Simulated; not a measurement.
## Geometry relaxation, with input and output: Al$_{15}$FeAs$_{16}$ (charge +1) (part 1 of 3)

Al$_{15}$FeAs$_{16}$ (defect cell, 32 atoms in the cell, total charge +1), computed with DFT PBE, scalar-relativistic, plane waves, PAW, spin-polarised.

The structure derives from a Materials Project entry. It belongs to a series of runs on one base structure; here: Fe on a Al site (a), charge +1, atoms relaxed at the host's cell. Figures and captions count atoms from 1; the log counts them from 0 in places.

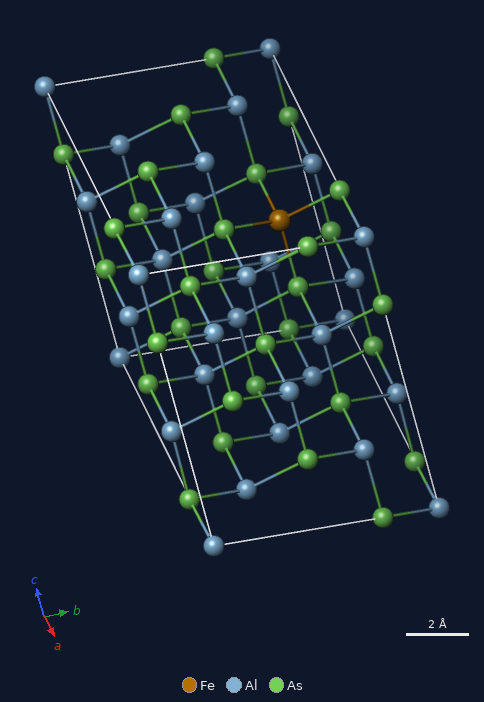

Fig. 1: The input geometry (ball-and-stick view of the cell of the calculation, seen at an oblique angle). Near neighbours in the crystal (not all of them lie inside the picture): Fe has 4 As at 2.44 Å; Al has 4 As at 2.48 to 2.49 Å; As has 3 Al at 2.49 Å and 1 Fe at 2.44 Å; As has 4 Al at 2.48 Å.

**Summary**

```csv
quantity,value
outcome,converged
electrons treated,300
free energy,−90260.6924 eV
Fermi energy,5.997 eV
gap on the k-point mesh,none (metallic)
net moment of the cell,4.00 μB
integrated absolute moment,4.11 μB
final volume,751.71 Å³
largest force (length of the vector) at the end,0.002 eV/Å
hardware,"4 threads of AMD EPYC (Zen 4), 16 GiB of memory available, shared host"
wall time,57 s (CPU time 3.7 min)
peak memory,2.9 GiB
```

**The input**
```yaml
crystal:
  lattice:
    - [5.727912321, 5.727912321, 5.727912321]
    - [-5.727912321, 5.727912321, -5.727912321]
    - [-5.727912321, -5.727912321, 5.727912321]
  atoms:
    - { symbol: Fe, position: [0.5, 0.75, 0.75], spin: 4.0 }
    - { symbol: Al, position: [0.5, 0.5001059506, -0.0006762678] }
    - { symbol: Al, position: [0.7493237322, 0.5001059506, 0.75] }
    - { symbol: Al, position: [0.5, 0.25, 0.25] }
    - { symbol: Al, position: [0.7498940494, 0.2492177816, -0.0001059506] }
    - { symbol: Al, position: [0.0, 0.25, 0.75] }
    - { symbol: Al, position: [0.5, -0.0006762678, 0.5001059506] }
    - { symbol: Al, position: [0.7498940494, -0.0001059506, 0.2492177816] }
    - { symbol: Al, position: [-0.0007822184, -0.0001059506, -0.0001059506] }
    - { symbol: Al, position: [0.2501059506, -0.0006762678, 0.75] }
    - { symbol: Al, position: [0.7493237322, 0.75, 0.5001059506] }
    - { symbol: Al, position: [0.0, 0.75, 0.25] }
    - { symbol: Al, position: [0.2501059506, 0.75, -0.0006762678] }
    - { symbol: Al, position: [0.0007822184, 0.5006762678, 0.5006762678] }
    - { symbol: Al, position: [0.2506762678, 0.5006762678, 0.2507822184] }
    - { symbol: Al, position: [0.2506762678, 0.2507822184, 0.5006762678] }
    - { symbol: As, position: [0.7461507035, -0.0038492965, -0.0038492965] }
    - { symbol: As, position: [0.7498714645, 0.75, 0.2498495838] }
    - { symbol: As, position: [-0.0001504162, 0.75, -0.0001285355] }
    - { symbol: As, position: [0.7499781193, 0.5001285355, 0.5001285355] }
    - { symbol: As, position: [0.0001504162, 0.5000218807, 0.2501504162] }
    - { symbol: As, position: [0.2501285355, 0.5001285355, -2.18807e-05] }
    - { symbol: As, position: [0.7498714645, 0.2498495838, 0.75] }
    - { symbol: As, position: [0.0001504162, 0.2501504162, 0.5000218807] }
    - { symbol: As, position: [0.2500218807, 0.2501504162, 0.2501504162] }
    - { symbol: As, position: [0.5, 0.2498495838, -0.0001285355] }
    - { symbol: As, position: [-0.0001504162, -0.0001285355, 0.75] }
    - { symbol: As, position: [0.2501285355, -2.18807e-05, 0.5001285355] }
    - { symbol: As, position: [0.5, -0.0001285355, 0.2498495838] }
    - { symbol: As, position: [0.2538492965, 0.75, 0.75] }
    - { symbol: As, position: [0.5, 0.75, 0.5038492965] }
    - { symbol: As, position: [0.5, 0.5038492965, 0.75] }
  host:
    lattice:
      - [0.0, 2.8639561605, 2.8639561605]
      - [2.8639561605, 0.0, 2.8639561605]
      - [2.8639561605, 2.8639561605, 0.0]
    atoms:
      - { symbol: Al, position: [0.0, 0.0, 0.0] }
      - { symbol: As, position: [0.75, 0.75, 0.75] }
total_charge: 1
basis:
  ecutwfc: 420
  xc_grid: 2
kpoints:
  mp_grid: { grid: [2, 2, 2], shift: [0.5, 0.5, 0.5] }
hamiltonian:
  xc: pbe
scf:
  occupations: { method: gaussian, width: 0.01 }
output:
  forces: true
  stress: false
  eigenvalues: true
  populations: true
  charged_corrections:
    defect_position: [0.5, 0.75, 0.75]
    epsilon: [[11.5641, 0.0, 0.0], [0.0, 11.5641, 0.0], [0.0, 0.0, 11.5641]]
  write_density: true
  write_potential: true
  elf: true
  volumetric_format: npy
magnetization:
  spin_polarized: true
relax:
  adjacent_minimum: "off"
  f_tol: 0.025
  max_steps: 45
```

Launch command:
```bash
dft run input.yaml --threads 4 --pin off --max-ram 6144MiB --backend cpu --events-out ev --progress --plain --runs-dir out
```

**What the program printed**
```
Engine: dft, x86_64-unknown-linux-gnu
Pseudopotentials: kind: paw
Pseudopotential: Fe, paw, valence charge 16, recommended cutoff 420 eV (normal), Fe.paw
Pseudopotential: Al, paw, valence charge 3, recommended cutoff 420 eV (normal), Al.paw
Pseudopotential: As, paw, valence charge 15, recommended cutoff 420 eV (normal), As.paw
Functional definition: PBE
  parameter kappa = 0.804
  parameter beta = 0.06672455060314922
  exchange = pbe_x(kappa = kappa, mu = beta*pi^2/3)
  correlation = pbe_c(beta = beta)
Crystal: 32 atoms, lattice volume = 751.708 Å³
Basis set: ecut = 420 eV, 14771 PW (Γ), exchange–correlation on 144×144×144 points (8 copies of the dense FFT grid, shifted against one another)
Bands: 184, of which v1, the nominal top of the filled ones, is band 150 counted from 1 (149 counted from 0)
Symmetry: 24 space group operations
Space group: I-43m (ITA 217), of the structure as read, at distance tolerance 9.1e-5 Å
Magnetic group: BNS 217.78 (UNI 1580), of the structure as read, at distance tolerance 9.1e-5 Å
k-points: 2 of 8 (time reversal used)
Non-local potential: Fe, projectors of the file, l = 0: 3, l = 1: 2, l = 2: 3, l = 3: 1
Non-local potential: Al, projectors of the file, l = 0: 2, l = 1: 2, l = 2: 1
Non-local potential: As, projectors of the file, l = 0: 2, l = 1: 2, l = 2: 3, l = 3: 1
PAW form: soft (Blöchl's): semilocal exchange-correlation on the pseudo side does not see the compensation charge
PAW one-centre angular grid: Fe, 590 points (default); XC on 64 Gauss nodes
PAW one-centre angular grid: Al, 110 points (default); XC on 64 Gauss nodes
PAW one-centre angular grid: As, 590 points (default); XC on 64 Gauss nodes
Initial density: superposition of atomic densities (chi_scale 0.1, normalization cell)
Starting moments: Σ|m| = 4 μB on 1 of 32 sites
Initial wavefunctions: pseudopotential atomic-orbital guess
Functional: x = pbe(κ = 0.804, μ = 0.2195149727645171), c = pbe(β = 0.06672455060314922)
SCF iter   1: F=—  HF=-90264.662693 eV  |F-HF|=—  |Δ(HF+E_count)|=         —  Δρ=1.94e-2 (↑1.89e-2 ↓1.94e-2)  dr2=1.67e1  dr2_m=4.32e-2  M=4.000 μB ∫|m|=4.218 μB  β_m=0.30  ethr=3.10e-3  ⟨swp⟩=6.0  Hψ=2670  notcnv=0  defer=9
Mixer restart at iter 1: flushing history
preconditioner: auto → Resta (q_TF=auto, 2.341 Å⁻¹)  ε∞=4.5  [insulator: Δε(μ)=0.112 eV  Ē_g=8.342 eV  σ=0.010 eV  W_gap=0.83  n_scr=176 (ndim 8)  ℏωp=15.6 eV  f_vac=0.000  D(μ)=53.00/eV (n_scr^D=602)  ε∞_Penn≈4.5]
spin=Collinear: Resta preconditioning applied to the charge; magnetization (m = ρ↑ − ρ↓) channel mixes plain (no charge-response kernel on spin).
SCF iter   2: F=—  HF=-90262.378964 eV  |F-HF|=—  |Δ(HF+E_count)|=    2.28e0  Δρ=1.44e-2 (↑1.38e-2 ↓1.44e-2)  dr2=8.41e0  dr2_m=3.80e-2  M=4.000 μB ∫|m|=4.191 μB  β_m=0.64  ethr=3.10e-3  ⟨swp⟩=2.0  Hψ=874  notcnv=0  defer=111
SCF iter   3: F=—  HF=-90260.789692 eV  |F-HF|=—  |Δ(HF+E_count)|=    1.59e0  Δρ=8.55e-3 (↑8.55e-3 ↓4.23e-3)  dr2=9.36e-1  dr2_m=4.58e-2  M=4.000 μB ∫|m|=4.180 μB  β_m=0.58  ethr=2.80e-3  ⟨swp⟩=3.0  Hψ=1371  notcnv=0  defer=111
SCF iter   4: F=—  HF=-90260.610674 eV  |F-HF|=—  |Δ(HF+E_count)|=   1.79e-1  Δρ=4.76e-3 (↑1.80e-3 ↓4.76e-3)  dr2=3.40e-1  dr2_m=2.22e-2  M=4.000 μB ∫|m|=4.126 μB  β_m=0.59  ethr=3.12e-4  ⟨swp⟩=3.5  Hψ=1491  notcnv=0  defer=111
SCF iter   5: F=—  HF=-90260.645179 eV  |F-HF|=—  |Δ(HF+E_count)|=   3.45e-2  Δρ=1.44e-3 (↑1.44e-3 ↓1.05e-3)  dr2=2.24e-2  dr2_m=6.35e-3  M=4.000 μB ∫|m|=4.130 μB  β_m=0.61  ethr=1.13e-4  ⟨swp⟩=2.8  Hψ=1402  notcnv=0  defer=111
SCF iter   6: F=—  HF=-90260.656391 eV  |F-HF|=—  |Δ(HF+E_count)|=         —  Δρ=6.71e-4 (↑6.71e-4 ↓2.71e-4)  dr2=3.74e-3  dr2_m=9.04e-4  M=4.000 μB ∫|m|=4.120 μB  β_m=0.61  ethr=7.45e-6  ⟨swp⟩=2.2  Hψ=1342  notcnv=0  defer=111
Mixer restart at iter 6: flushing history
SCF iter   7: F=—  HF=-90260.658664 eV  |F-HF|=—  |Δ(HF+E_count)|=   2.27e-3  Δρ=3.95e-4 (↑1.50e-4 ↓3.95e-4)  dr2=2.23e-3  dr2_m=2.19e-4  M=4.000 μB ∫|m|=4.117 μB  β_m=0.66  ethr=1.25e-6  ⟨swp⟩=2.5  Hψ=1371  notcnv=0  defer=111
SCF iter   8: F=—  HF=-90260.659548 eV  |F-HF|=—  |Δ(HF+E_count)|=   8.84e-4  Δρ=3.58e-4 (↑3.58e-4 ↓2.97e-4)  dr2=3.03e-3  dr2_m=1.21e-5  M=4.000 μB ∫|m|=4.120 μB  β_m=0.56  ethr=7.44e-7  ⟨swp⟩=2.5  Hψ=1367  notcnv=0  defer=111
SCF iter   9: F=—  HF=-90260.660014 eV  |F-HF|=—  |Δ(HF+E_count)|=   4.66e-4  Δρ=5.74e-5 (↑4.52e-5 ↓5.74e-5)  dr2=1.16e-4  dr2_m=3.16e-6  M=4.000 μB ∫|m|=4.118 μB  β_m=0.63  ethr=7.44e-7  ⟨swp⟩=2.0  Hψ=1385  notcnv=0  defer=111
SCF iter  10: F=—  HF=-90260.660161 eV  |F-HF|=—  |Δ(HF+E_count)|=   1.48e-4  Δρ=2.94e-5 (↑2.94e-5 ↓1.97e-5)  dr2=2.75e-5  dr2_m=4.10e-7  M=4.000 μB ∫|m|=4.117 μB  β_m=0.70  ethr=3.85e-8  ⟨swp⟩=3.0  Hψ=1441  notcnv=0  defer=111
SCF iter  11: F=—  HF=-90260.660191 eV  |F-HF|=—  |Δ(HF+E_count)|=   3.00e-5  Δρ=1.38e-5 (↑1.38e-5 ↓1.19e-5)  dr2=5.16e-6  dr2_m=1.95e-8  M=4.000 μB ∫|m|=4.117 μB  β_m=0.75  ethr=9.18e-9  ⟨swp⟩=2.0  Hψ=999  notcnv=0  defer=111
SCF iter  12: F=-90260.660189 eV  HF=-90260.660192 eV  |F-HF|=2.93e-6  |Δ(HF+E_count)|=   5.27e-7  Δρ=1.48e-5 (↑2.82e-6 ↓1.48e-5)  dr2=3.25e-6  dr2_m=2.57e-7  M=4.000 μB ∫|m|=4.118 μB  ethr=1.72e-9  ⟨swp⟩=14.5  Hψ=5911  notcnv=0
SCF 1 converged in 12 iterations: F = -90260.660189 eV  dr2 = 3.25e-6
  greatest PAW one-centre occupation: 1.002 electrons in one spin orbital (limit 2), on the Fe atom at site 0 (counted from 0), in its partial waves of l = 1
relax step   1: F+E_penalty+E_count = -90260.66018907 eV  Δ(F+E_penalty+E_count) = +0.000e0 eV  max|allowed force component| = 1.719e-1 eV/Å  Δτ_max = 0.0000 Å  (12 SCF iters, dr2 threshold 1.56e-5 eV, accepted)
Initial density: handed on by an earlier stage of this run
Starting moments: Σ|m| = 4 μB on 1 of 32 sites; this step starts from the density that it was given
Initial wavefunctions: those handed on with the density
iter 1 solved again at ethr=2.39e-6 eV; its pass at ethr=3.10e-3 eV (dr2=7.18e-3 eV) is discarded
SCF iter   1: F=—  HF=-90260.691798 eV  |F-HF|=—  |Δ(HF+E_count)|=         —  Δρ=5.01e-4 (↑5.01e-4 ↓4.54e-4)  dr2=7.77e-3  dr2_m=5.31e-4  M=4.000 μB ∫|m|=4.109 μB  β_m=0.65  ethr=2.39e-6  ⟨swp⟩=2.0  Hψ=1952  notcnv=0  defer=112
preconditioner: auto → Resta (q_TF=auto, 2.341 Å⁻¹)  ε∞=4.7  [insulator: Δε(μ)=0.133 eV  Ē_g=8.040 eV  σ=0.010 eV  W_gap=0.83  n_scr=176 (ndim 8)  ℏωp=15.6 eV  f_vac=0.010  D(μ)=53.00/eV (n_scr^D=602)  ε∞_Penn≈4.7]
spin=Collinear: Resta preconditioning applied to the charge; magnetization (m = ρ↑ − ρ↓) channel mixes plain (no charge-response kernel on spin).
SCF iter   2: F=—  HF=-90260.690898 eV  |F-HF|=—  |Δ(HF+E_count)|=   9.00e-4  Δρ=2.53e-4 (↑1.96e-4 ↓2.53e-4)  dr2=1.36e-3  dr2_m=1.42e-4  M=4.000 μB ∫|m|=4.107 μB  β_m=0.65  ethr=2.39e-6  ⟨swp⟩=2.0  Hψ=964  notcnv=0  defer=112
SCF iter   3: F=—  HF=-90260.691135 eV  |F-HF|=—  |Δ(HF+E_count)|=   2.37e-4  Δρ=1.59e-4 (↑1.59e-4 ↓5.96e-5)  dr2=1.29e-4  dr2_m=5.47e-5  M=4.000 μB ∫|m|=4.106 μB  β_m=0.67  ethr=4.53e-7  ⟨swp⟩=2.0  Hψ=1352  notcnv=0  defer=112
SCF iter   4: F=—  HF=-90260.691108 eV  |F-HF|=—  |Δ(HF+E_count)|=   2.71e-5  Δρ=4.65e-5 (↑3.04e-5 ↓4.65e-5)  dr2=4.39e-5  dr2_m=7.70e-7  M=4.000 μB ∫|m|=4.105 μB  β_m=0.66  ethr=4.30e-8  ⟨swp⟩=2.0  Hψ=1348  notcnv=0  defer=112
SCF iter   5: F=—  HF=-90260.691109 eV  |F-HF|=—  |Δ(HF+E_count)|=   9.94e-7  Δρ=1.19e-5 (↑1.19e-5 ↓8.54e-6)  dr2=2.11e-6  dr2_m=3.66e-7  M=4.000 μB ∫|m|=4.105 μB  β_m=0.72  ethr=1.46e-8  ⟨swp⟩=2.0  Hψ=1345  notcnv=0  defer=112
SCF iter   6: F=—  HF=-90260.691110 eV  |F-HF|=—  |Δ(HF+E_count)|=   1.22e-6  Δρ=3.91e-6 (↑3.91e-6 ↓3.42e-6)  dr2=5.00e-7  dr2_m=5.25e-9  M=4.000 μB ∫|m|=4.105 μB  β_m=0.72  ethr=7.05e-10  ⟨swp⟩=2.0  Hψ=1319  notcnv=0  defer=112
SCF iter   7: F=-90260.691109 eV  HF=-90260.691110 eV  |F-HF|=1.21e-6  |Δ(HF+E_count)|=   3.56e-7  Δρ=9.82e-6 (↑1.63e-6 ↓9.82e-6)  dr2=1.41e-6  dr2_m=1.28e-7  M=4.000 μB ∫|m|=4.105 μB  ethr=1.67e-10  ⟨swp⟩=12.0  Hψ=5258  notcnv=0
SCF 2 converged in 7 iterations: F = -90260.691109 eV  dr2 = 1.41e-6
relax step   2: F+E_penalty+E_count = -90260.69110915 eV  Δ(F+E_penalty+E_count) = -3.092e-2 eV  max|allowed force component| = 3.838e-2 eV/Å  Δτ_max = 0.0198 Å  (7 SCF iters, dr2 threshold 1.85e-6 eV, accepted)
SCF iter   1: F=—  HF=-90260.692612 eV  |F-HF|=—  |Δ(HF+E_count)|=         —  Δρ=2.42e-4 (↑2.42e-4 ↓1.73e-4)  dr2=1.05e-3  dr2_m=1.39e-4  M=4.000 μB ∫|m|=4.102 μB  β_m=0.65  ethr=1.98e-6  ⟨swp⟩=3.0  Hψ=1193  notcnv=0  defer=112
preconditioner: auto → Resta (q_TF=auto, 2.341 Å⁻¹)  ε∞=4.7  [insulator: Δε(μ)=0.134 eV  Ē_g=8.037 eV  σ=0.010 eV  W_gap=0.83  n_scr=176 (ndim 8)  ℏωp=15.6 eV  f_vac=0.010  D(μ)=53.00/eV (n_scr^D=602)  ε∞_Penn≈4.7]
spin=Collinear: Resta preconditioning applied to the charge; magnetization (m = ρ↑ − ρ↓) channel mixes plain (no charge-response kernel on spin).
SCF iter   2: F=—  HF=-90260.692297 eV  |F-HF|=—  |Δ(HF+E_count)|=   3.15e-4  Δρ=1.19e-4 (↑5.17e-5 ↓1.19e-4)  dr2=2.33e-4  dr2_m=2.14e-5  M=4.000 μB ∫|m|=4.102 μB  β_m=0.59  ethr=3.49e-7  ⟨swp⟩=2.0  Hψ=1460  notcnv=0  defer=112
SCF iter   3: F=—  HF=-90260.692406 eV  |F-HF|=—  |Δ(HF+E_count)|=   1.09e-4  Δρ=9.94e-5 (↑9.94e-5 ↓5.01e-5)  dr2=3.56e-5  dr2_m=3.17e-5  M=4.000 μB ∫|m|=4.101 μB  β_m=0.59  ethr=7.76e-8  ⟨swp⟩=2.0  Hψ=1348  notcnv=0  defer=112
SCF iter   4: F=—  HF=-90260.692402 eV  |F-HF|=—  |Δ(HF+E_count)|=   3.76e-6  Δρ=3.75e-5 (↑1.89e-5 ↓3.75e-5)  dr2=1.08e-5  dr2_m=4.45e-6  M=4.000 μB ∫|m|=4.101 μB  β_m=0.79  ethr=1.19e-8  ⟨swp⟩=2.0  Hψ=1345  notcnv=0  defer=112
SCF iter   5: F=—  HF=-90260.692407 eV  |F-HF|=—  |Δ(HF+E_count)|=   5.00e-6  Δρ=1.30e-5 (↑1.30e-5 ↓4.68e-6)  dr2=1.06e-6  dr2_m=2.33e-7  M=4.000 μB ∫|m|=4.101 μB  β_m=0.90  ethr=3.60e-9  ⟨swp⟩=2.5  Hψ=1376  notcnv=0  defer=112
SCF iter   6: F=—  HF=-90260.692408 eV  |F-HF|=—  |Δ(HF+E_count)|=   2.16e-7  Δρ=3.75e-6 (↑3.75e-6 ↓2.79e-6)  dr2=2.64e-7  dr2_m=2.66e-9  M=4.000 μB ∫|m|=4.101 μB  β_m=0.89  ethr=3.53e-10  ⟨swp⟩=2.0  Hψ=1332  notcnv=0  defer=112
SCF iter   7: F=—  HF=-90260.692408 eV  |F-HF|=—  |Δ(HF+E_count)|=   3.06e-8  Δρ=8.04e-7 (↑8.04e-7 ↓5.26e-7)  dr2=1.27e-8  dr2_m=2.54e-10  M=4.000 μB ∫|m|=4.101 μB  β_m=0.75  ethr=8.81e-11  ⟨swp⟩=2.0  Hψ=1332  notcnv=0  defer=112
SCF iter   8: F=-90260.692408 eV  HF=-90260.692408 eV  |F-HF|=4.66e-10  |Δ(HF+E_count)|=   6.64e-9  Δρ=1.74e-7 (↑1.28e-7 ↓1.74e-7)  dr2=7.47e-10  dr2_m=2.72e-11  M=4.000 μB ∫|m|=4.101 μB  ethr=4.24e-12  ⟨swp⟩=11.0  Hψ=4781  notcnv=0
SCF 3 converged in 8 iterations: F = -90260.692408 eV  dr2 = 7.47e-10
relax step   3: F+E_penalty+E_count = -90260.69240757 eV  Δ(F+E_penalty+E_count) = -1.298e-3 eV  max|allowed force component| = 1.227e-3 eV/Å  Δτ_max = 0.0085 Å  (8 SCF iters, accepted)
```

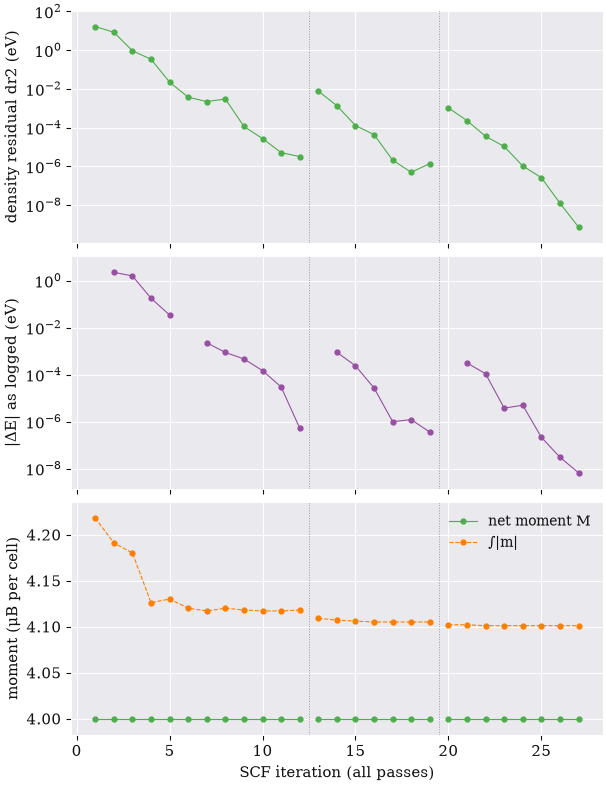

Fig. 2: Convergence of the self-consistent field: density residual dr2, size of the energy change and magnetic moment against the SCF iteration. The dotted lines part the SCF passes of the relaxation: geometry steps, rejected trials and re-solves on a re-selected basis. The passes take 12, 7 and 8 iterations. The net moment stays at 4.0 μB per cell.

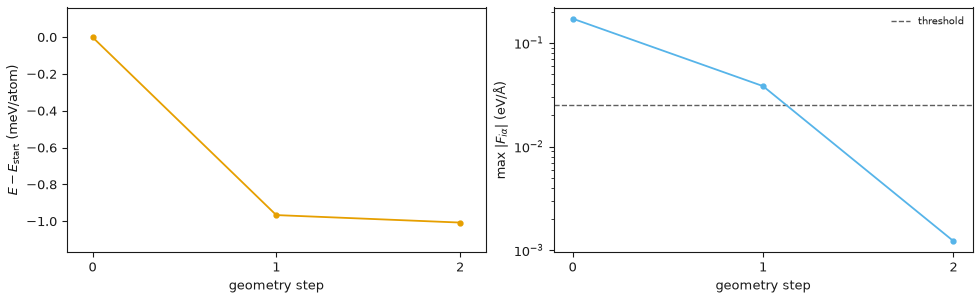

Fig. 3: Progress of the relaxation, step by step (the first geometry is step 0 here and step 1 in the log).
